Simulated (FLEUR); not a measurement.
## PtS2: 7 runs along one coordinate

System: PtS2 (P-3m1, 3 atoms in the cell).
Method: Kohn-Sham DFT of a periodic cell, PBE, all-electron, no spin polarisation (FLEUR MaX-R8.1 (later development tree)).

The 7 runs differ only in the geometry, by an even scaling of the cell at fixed fractional positions. The structure derives from an entry of the Crystallography Open Database.

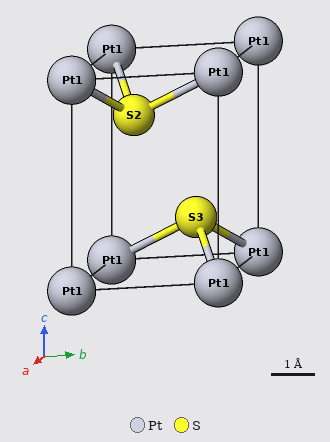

Figure 1. The structure of run 4 (ball-and-stick view of the cell of the calculation, seen slightly off an axis; atoms are numbered from 1 in the order of the input).

**Input of run 4**
```
<?xml version="1.0" encoding="UTF-8" standalone="no"?>
<fleurInput fleurInputVersion="0.39">
   <comment>
      PtS2                                                                                                
   </comment>
   <calculationSetup>
      <cutoffs Kmax="5.16" Gmax="16.0" GmaxXC="16.0" numbands="0"/>
      <scfLoop itmax="60" minDistance="0.00001" maxIterBroyd="15" imix="Anderson" alpha="0.05" precondParam="0.0" spinf="2.0" sdNocoIR="T"/>
      <coreElectrons ctail="T" frcor="F" kcrel="0" coretail_lmax="0"/>
      <xcFunctional name="pbe" relativisticCorrections="F"/>
      <magnetism jspins="1"/>
      <soc l_soc="F" theta="0.0" phi="0.0" spav="F"/>
      <expertModes spex="0" secvar="F"/>
      <geometryOptimization l_f="T" forcealpha="1.0" forcemix="BFGS" epsdisp="0.0005" epsforce="0.0002"/>
      <ldaU l_linMix="F" mixParam="0.05" spinf="1.0"/>
   </calculationSetup>
   <cell>
      <bzIntegration valenceElectrons="30.0" mode="hist" fermiSmearingEnergy="0.00183747">
         <kPointListSelection listName="default-1"/>
         <!-- k-points included here -->
         <xi:include xmlns:xi="http://www.w3.org/2001/XInclude" href="kpts.xml"> </xi:include>
      </bzIntegration>
      <!-- symmetry operations included here -->
      <xi:include xmlns:xi="http://www.w3.org/2001/XInclude" href="sym.xml"> </xi:include>
      <bulkLattice scale="1.0">
         <bravaisMatrix>
            <row-1>    6.6956776046827198     0.0000000000000000     0.0000000000000000</row-1>
            <row-2>   -3.3478388023413599     5.7986269012265188     0.0000000000000000</row-2>
            <row-3>    0.0000000000000000     0.0000000000000000     9.5219519966344794</row-3>
         </bravaisMatrix>
      </bulkLattice>
   </cell>
   <atomSpecies>
      <species name="Platinum (Pt)" element="Pt" atomicNumber="78">
         <mtSphere radius="2.37" gridPoints="807" logIncrement="0.017"/>
         <atomicCutoffs lmax="10" lnonsphr="8"/>
         <electronConfig flipSpins="F">
            <coreConfig>(1s1/2) (2s1/2) (2p1/2) (2p3/2) (3s1/2) (3p1/2) (3p3/2) (4s1/2) (3d3/2) (3d5/2) (4p1/2) (4p3/2) (4d3/2) (4d5/2) (4f5/2) (4f7/2)</coreConfig>
            <valenceConfig>(5s1/2) (5p1/2) (5p3/2) (6s1/2) (5d3/2) (5d5/2)</valenceConfig>
            <stateOccupation state="(6s1/2)" spinUp="0.500000" spinDown="0.500000"/>
            <stateOccupation state="(5d3/2)" spinUp="1.800000" spinDown="1.800000"/>
            <stateOccupation state="(5d5/2)" spinUp="2.700000" spinDown="2.700000"/>
         </electronConfig>
         <energyParameters s="6" p="6" d="5" f="5"/>
         <lo type="SCLO" l="0" n="5" eDeriv="0"/>
         <lo type="SCLO" l="1" n="5" eDeriv="0"/>
         <lo type="SCLO" l="1" n="5" eDeriv="1"/>
         <lo type="SCLO" l="2" n="5" eDeriv="2"/>
         <lo type="SCLO" l="3" n="5" eDeriv="2"/>
      </species>
      <species name="Sulfur (S)" element="S" atomicNumber="16">
         <mtSphere radius="1.61" gridPoints="549" logIncrement="0.021"/>
         <atomicCutoffs lmax="8" lnonsphr="6"/>
         <electronConfig flipSpins="F">
            <coreConfig>(1s1/2) (2s1/2) (2p1/2) (2p3/2)</coreConfig>
            <valenceConfig>(3s1/2) (3p1/2) (3p3/2)</valenceConfig>
            <stateOccupation state="(3p1/2)" spinUp="0.666667" spinDown="0.666667"/>
            <stateOccupation state="(3p3/2)" spinUp="1.333333" spinDown="1.333333"/>
         </electronConfig>
         <energyParameters s="3" p="3" d="3" f="4"/>
         <lo type="SCLO" l="0" n="3" eDeriv="2"/>
         <lo type="SCLO" l="1" n="3" eDeriv="2"/>
         <lo type="SCLO" l="2" n="3" eDeriv="2"/>
         <lo type="SCLO" l="3" n="4" eDeriv="2"/>
      </species>
   </atomSpecies>
   <atomGroups>
      <atomGroup species="Platinum (Pt)">
         <relPos label="                   1">.0000000000 .0000000000 .0000000000</relPos>
         <force calculate="T" relaxXYZ="TTT"/>
      </atomGroup>
      <atomGroup species="Sulfur (S)">
         <relPos label="                   2">-1.000/3.000 1.000/3.000 -.2270000000</relPos>
         <relPos label="                   3">1.000/3.000 -1.000/3.000 .2270000000</relPos>
         <force calculate="T" relaxXYZ="TTT"/>
      </atomGroup>
   </atomGroups>
   <output dos="F" band="F" slice="F">
      <checks vchk="F" cdinf="F"/>
      <bandDOS minEnergy="-.5*Htr" maxEnergy="0.5*Htr" sigma="0.015" storeEVData="T"/>
      <vacuumDOS vacdos="F" integ="F" star="F" nstars="0" locx1="0.0" locy1="0.0" locx2="0.0" locy2="0.0" nstm="0" tworkf="0.0"/>
      <unfoldingBand unfoldBand="F" supercellX="1" supercellY="1" supercellZ="1"/>
      <plotting iplot="0" polar="F">
         <plot TwoD="T" vec1="  1.0  0.0  0.0" vec2="  0.0  1.0  0.0" vec3="  0.0  0.0  1.0" zero="  0.0  0.0  0.0" file="plot"/>
      </plotting>
      <chargeDensitySlicing numkpt="0" minEigenval="0.0" maxEigenval="0.0" nnne="0" pallst="F"/>
      <specialOutput eonly="F"/>
      <moessbauerParams electricFieldGradient="T" isomerShift="T" coreHyperfine="T" valenceHyperfine="T"/>
      <magneticCircularDichroism mcd="F" energyLo="-10.0" energyUp="0.0"/>
   </output>
  <!-- We include the file relax.xml here to enable relaxations (see documentation) -->
  <xi:include xmlns:xi="http://www.w3.org/2001/XInclude" href="relax.xml"> <xi:fallback/> </xi:include>
</fleurInput>
```

Command:
```bash
inpgen -f crystal.txt -profile fastHighL; fleur_MPI
```

Lattice vectors (Å) and fractional positions of run 4:
```
   3.543200    0.000000    0.000000
  -1.771600    3.068501    0.000000
   0.000000    0.000000    5.038800
Pt  0.000000  0.000000  0.000000
S   0.666667  0.333333  0.773000
S   0.333333  0.666667  0.227000
```

Run 2 has the same physical settings and fractional positions; its lattice vectors (Å) are:
```
   3.495313    0.000000    0.000000
  -1.747657    3.027030    0.000000
   0.000000    0.000000    4.970700
```

**Results, with one run withheld**

| run | volume per atom (Å³) | free energy per atom, from the lowest run given (meV) | gap on the mesh (eV) |
| --- | --- | --- | --- |
| 1 | 17.165 | 168.10 | 1.08 |
| 2 | 17.531 | ? | ? |
| 3 | 17.896 | 78.24 | 1.04 |
| 4 | 18.261 | 47.35 | 1.02 |
| 5 | 18.626 | 24.55 | 1.00 |
| 6 | 18.992 | 9.02 | 0.98 |
| 7 | 19.357 | 0.00 | 0.95 |

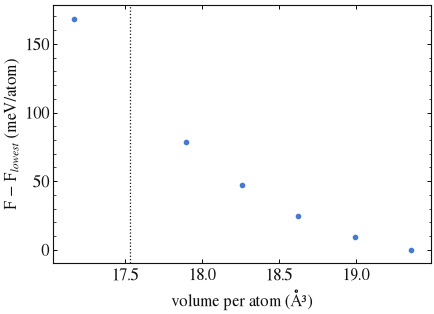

Figure 2. Free energy per atom of the runs given; the dotted line marks run 2.

Estimate the energy of run 2 from the others.

A cubic polynomial in V^(−2/3) (the Birch–Murnaghan form), fitted to the 6 runs given, misses them by at most 0.02 meV per atom. With x = V^(−2/3) − 0.14369 Å⁻², it reads F = 40.45 + 12887 x + 9.6832e+05 x² + 2.2558e+06 x³ (meV per atom). At run 2 it gives 118.08 meV per atom, and the run itself gives 118.15. The fit has no minimum inside this range. The gap on the mesh goes, without turning, from 1.08 eV in run 1 to 0.95 eV in run 7; run 2 has 1.06 eV. These are gaps of this functional on this mesh, which can miss the band edges; they aren't the measured gap.

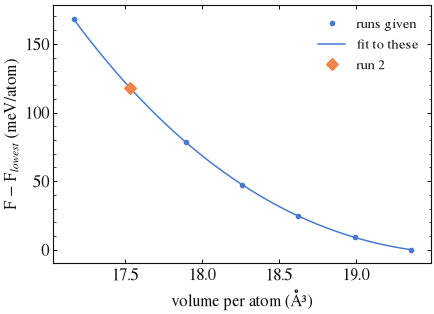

Figure 3. The fit and the withheld run.

**Output (run 2)**
```
Welcome to FLEUR        (www.flapw.de)
      MaX-Release 8.1          (www.max-centre.eu)

 ========== k-point set info ==========
 Selected k-point list: default-1
 k-point list type: mesh
 9 x 9 x 5
 Number of k points: 50

 ------------Calculation Setup---------------------------
 Number of MPI-tasks      :            1
 Number of PE/node        :            1
 Number of OMP-threads    :            1
 Most efficient MPI parallelization for:
           1           2           5          10          25          50
 Additional eigenvalue parallelization possible
 Number of basis functions:          954
 Approximate size of matrices (H+S) per k-point:         0.014 GB
 --------------------------------------------------------

 Iteration:     1   Distance:      19.58739985 me/bohr^3

 Iteration:     2   Distance:      16.60937666 me/bohr^3

 Iteration:     3   Distance:       7.94956711 me/bohr^3

 Iteration:     4   Distance:       3.82895339 me/bohr^3

 Iteration:     5   Distance:       2.28371595 me/bohr^3

 Iteration:     6   Distance:       0.40482765 me/bohr^3

 Iteration:     7   Distance:       0.34837830 me/bohr^3

 Iteration:     8   Distance:       0.12931149 me/bohr^3

 Iteration:     9   Distance:       0.06866794 me/bohr^3

 Iteration:    10   Distance:       0.01832430 me/bohr^3

 Iteration:    11   Distance:       0.00299597 me/bohr^3

 Iteration:    12   Distance:       0.00183040 me/bohr^3

 Iteration:    13   Distance:       0.00032700 me/bohr^3

 Iteration:    14   Distance:       0.00020395 me/bohr^3

 Iteration:    15   Distance:       0.00005921 me/bohr^3

 Iteration:    16   Distance:       0.00005471 me/bohr^3

 Iteration:    17   Distance:       0.00002485 me/bohr^3

 Iteration:    18   Distance:       0.00001488 me/bohr^3

 Iteration:    19   Distance:       0.00000447 me/bohr^3

 ********************************************************************
 Run finished successfully
 Stop message:
   all done
 ********************************************************************
```

Notes: Spin–orbit coupling is left out, which matters for Pt.

Wall times with 3 atoms in the input: PBE equation of state (6 runs), 4.7 to 5.5 min each; PBE single point, 6.6 min. They ran on one thread of Arm Neoverse V1. The times give a sense of scale, and aren't a controlled comparison. The hosts were shared with other jobs.
